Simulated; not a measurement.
Cell and atoms:

```
Mo Se
1.0
     3.27638    0.00000    0.00000
    -1.63819    2.83743    0.00000
     0.00000    0.00000    6.99296
Mo Se
1 2
Direct
  0.00000 0.00000 0.00000
  0.33333 0.66667 0.23958
  0.33333 0.66667 0.76042
```

Say what kind of structure these coordinates give.

The stoichiometry is MoSe2. The lattice is primitive hexagonal and the space group P-6m2 (No. 187). Cell content: 1 Mo, 2 Se, that is 1 formula unit. The polyhedra are MoSe6 trigonal prisms; they share edges. Mo is linked to six Se in a trigonal prismatic arrangement at 2.53 Å. Each Se atom is coordinated by three Mo in a trigonal pyramidal arrangement at 2.53 Å. Some metal-metal contacts may not be counted. The contacts within bonding distance build MoSe2 layers parallel to (001).

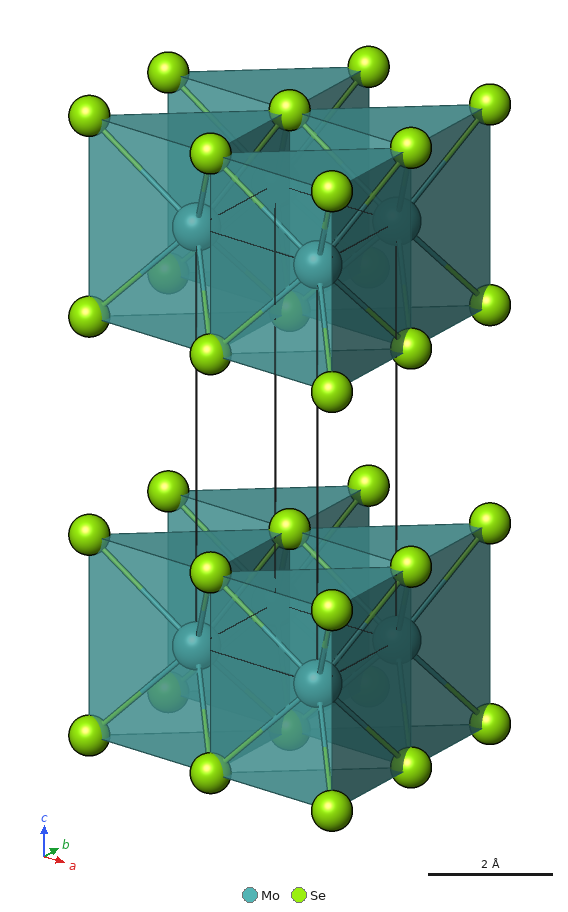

Shown here is a polyhedral view of the crystal, taken slightly off an axis. The wireframe shows the conventional unit cell. Some neighbours outside the box are added. Colours: molybdenum teal, selenium green.

Origin of the cell: a structure listed in the Materials Project, with elements exchanged, so it need not be a known form of the compound. Earlier steps of the study may have refined or changed the cell and positions. An electronic-structure calculation with the program was run on it.

Cost: the run behind this (3 atoms in its input, 2 SCF iterations) took 19 s of wall time on one thread of Arm Neoverse V2, with a peak memory of 0.34 GiB. Command: `dft run input.yaml --threads 1 --pin off --max-ram 2560MiB --backend cpu --events-out ev --progress --plain --runs-dir out`. The host was shared with other jobs. The program was a development build.
